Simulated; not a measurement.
## Electronic structure of Ga15SbP16 (cell charge +1, with a compensating background) (cell with a defect) in real space

Input

```
crystal:
  lattice:
    - [-5.5051169764, 5.5051169764, -5.5051169764]
    - [5.5051169764, -5.5051169764, -5.5051169764]
    - [-5.5051169764, -5.5051169764, 5.5051169764]
  atoms:
    - { symbol: Sb, position: [0.0, 0.25, 0.75], spin: 0.2 }
    - { symbol: Ga, position: [0.7455517278, 0.25, 1.0030363412] }
    - { symbol: Ga, position: [0.5, 0.25, 0.25] }
    - { symbol: Ga, position: [0.2530363412, -0.0044482722, 0.75] }
    - { symbol: Ga, position: [0.2530363412, 0.25, 0.4955517278] }
    - { symbol: Ga, position: [1.0, 0.9955517278, 1.0030363412] }
    - { symbol: Ga, position: [0.7469636588, -0.0030363412, 0.2425153865] }
    - { symbol: Ga, position: [0.5, 0.75, 0.75] }
    - { symbol: Ga, position: [0.4925153865, -0.0030363412, 0.4969636588] }
    - { symbol: Ga, position: [0.2544482722, 0.7574846135, 1.0044482722] }
    - { symbol: Ga, position: [0.0, 0.75, 0.25] }
    - { symbol: Ga, position: [0.7455517278, 0.5030363412, 0.75] }
    - { symbol: Ga, position: [0.7469636588, 0.7425153865, 0.4969636588] }
    - { symbol: Ga, position: [0.5074846135, 0.5044482722, 1.0044482722] }
    - { symbol: Ga, position: [0.2544482722, 0.5044482722, 0.2574846135] }
    - { symbol: Ga, position: [0.0, 0.5030363412, 0.4955517278] }
    - { symbol: P, position: [0.0, 0.5289253829, 0.75], spin: 0.2 }
    - { symbol: P, position: [0.7534180473, 0.5016744069, 0.0016744069] }
    - { symbol: P, position: [0.4982563596, 0.4965819527, 0.2482563596] }
    - { symbol: P, position: [0.2789253829, 0.25, 0.75], spin: 0.2 }
    - { symbol: P, position: [0.2516744069, 0.5016744069, 0.5034180473] }
    - { symbol: P, position: [0.0, 0.25, 0.0289253829], spin: 0.2 }
    - { symbol: P, position: [0.7483255931, 0.25, 0.2517436404] }
    - { symbol: P, position: [0.5017436404, -0.0016744069, 0.75] }
    - { symbol: P, position: [0.5017436404, 0.25, 0.4983255931] }
    - { symbol: P, position: [0.2516744069, 0.0034180473, 0.0016744069] }
    - { symbol: P, position: [0.0, -0.0016744069, 0.2517436404] }
    - { symbol: P, position: [0.7483255931, 0.7517436404, 0.75] }
    - { symbol: P, position: [0.7210746171, -0.0289253829, 0.4710746171], spin: 0.2 }
    - { symbol: P, position: [0.4982563596, 0.7482563596, -0.0034180473] }
    - { symbol: P, position: [0.2465819527, 0.7482563596, 0.2482563596] }
    - { symbol: P, position: [0.0, 0.7517436404, 0.4983255931] }
  host:
    lattice:
      - [0.0, 2.7525584882, 2.7525584882]
      - [2.7525584882, 0.0, 2.7525584882]
      - [2.7525584882, 2.7525584882, 0.0]
    atoms:
      - { symbol: Ga, position: [0.0, 0.0, 0.0] }
      - { symbol: P, position: [0.25, 0.25, 0.25] }
total_charge: 1
basis:
  ecutwfc: 420
  xc_grid: 2
kpoints:
  mp_grid: { grid: [2, 2, 2], shift: [0.5, 0.5, 0.5] }
hamiltonian:
  xc: pbe
scf:
  occupations: { method: gaussian, width: 0.01 }
output:
  forces: true
  stress: false
  eigenvalues: true
  populations: true
  charged_corrections:
    defect_position: [0.0, 0.25, 0.75]
    epsilon: [[12.8535, 0.0, 0.0], [0.0, 12.8535, 0.0], [0.0, 0.0, 12.8535]]
  write_density: true
  write_potential: true
  elf: true
  volumetric_format: npy
magnetization:
  spin_polarized: true
relax:
  adjacent_minimum: "off"
  f_tol: 0.025
  max_steps: 45
```

Run with:

```sh
dft run input.yaml --threads 4 --pin off --max-ram 10240MiB --backend cpu --events-out ev --progress --plain --runs-dir out
```

The fields are those of the run's last geometry, not of the input's.

Spin-polarised.

Method: DFT PBE, scalar-relativistic, plane waves, PAW.

The density is the valence pseudo-density of a PAW calculation; it isn't the true density close to the nuclei.

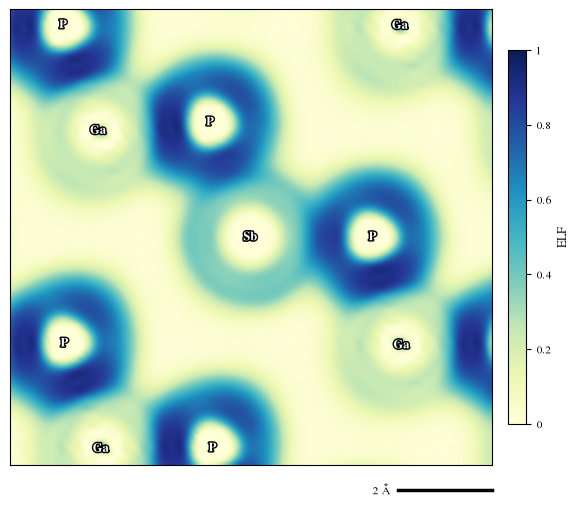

Figure 1. ELF on the (010) plane of the calculation cell.

Interpret the plot.

Answer. The plane passes through Sb, Ga and P nuclei. Ga–P (2.38 Å): the ELF peaks at about 0.95 in the valence shell of P, 0.7 Å from its nucleus, and is about 0.75 at the midpoint. Sb–P (2.59 Å): the ELF peaks at about 0.85 in the valence shell of P, 0.8 Å from its nucleus, and is about 0.70 at the midpoint.

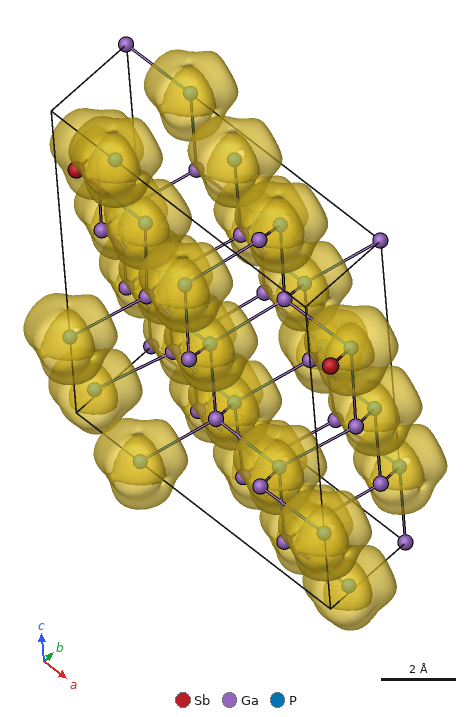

Figure 2. Isosurface of the ELF at 0.7 (yellow), seen slightly off an axis. Only the valence region is drawn (cores and ρ < 0.01 e/Å³ removed). Sticks mark near contacts.

What do the ELF domains correspond to?

Answer. At this value the surface marks out 16 regions on P in which the atom's valence shell and bonds are merged, counted in one cell of 32 atoms. Any copies at cell faces, edges or corners count once.


Ga–P (2.37 Å): the ELF peaks at about 0.90 in the valence shell of P, 0.7 Å from its nucleus, and is about 0.75 at the midpoint.

Does the calculation give a band gap?

Answer. It has no gap at the Fermi level in this calculation.

Timing: the PBE relaxation behind this (32 atoms in its input) took 2.7 min (wall time) on 4 threads of Intel Xeon Platinum 8259CL (Skylake/Cascade Lake), with a peak memory of 2.4 GiB. The machine was shared with other jobs. The program was a development build.
